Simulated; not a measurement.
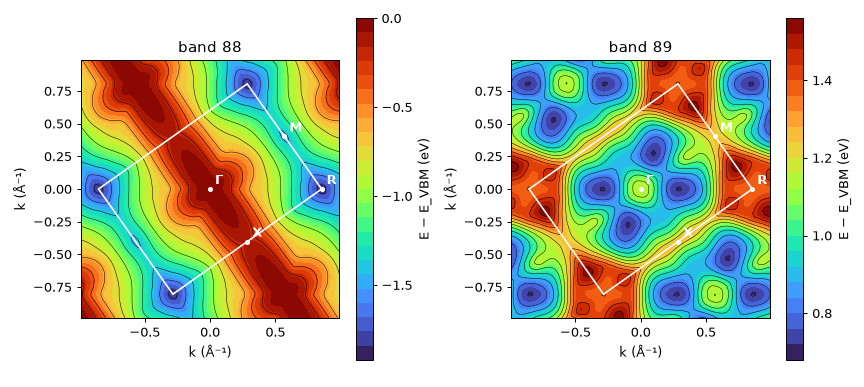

Two bands of ZnSe$_{2}$ (Pa-3) over the plane through Γ, R and M: the highest mostly filled and the lowest mostly empty one.

Theory: DFT PBE, scalar-relativistic, plane waves, PAW; levels and slopes on a dense k mesh at the converged density. No spin polarisation. The levels come from a k mesh of 16×16×16 points. Unrelaxed database geometry. The cell comes from a database of computed structures, not from a measurement.

Give both levels and their distance at the named points.

| point | lower band (eV) | upper band (eV) | distance (eV) |
| --- | --- | --- | --- |
| Γ | 0.00 | 1.11 | 1.11 |
| R | −1.85 | 1.35 | 3.21 |
| M | −1.44 | 1.25 | 2.69 |
| X | −0.15 | 1.26 | 1.41 |

Where are the band edges of the whole zone?

The valence band has one maximum at Γ, two bands meeting there, with masses of 0.20 and over 10 mₑ for the two bands, each the same along x, y and z; the conduction band has eight equivalent minima on the Γ–R line, principal masses 0.30, 0.30 and 0.50 mₑ. The gap is indirect, 0.71 eV at this level of theory (semilocal functionals give gaps that are too small, and can reorder valleys that lie close).

Spin-orbit coupling, left out here, can change the gap, its kind, the place of the band edges and the masses, since the compound holds Se.

Cost: the run behind this (12 atoms in its input) needed 3.9 min of wall time on 4 threads of Arm Neoverse N1, with a peak memory of 2.8 GiB. Command: `dft run input.yaml --threads 4 --pin off --max-ram 9216MiB --backend cpu --events-out ev --progress --plain --runs-dir out`. The host was shared, and the program was a development build.
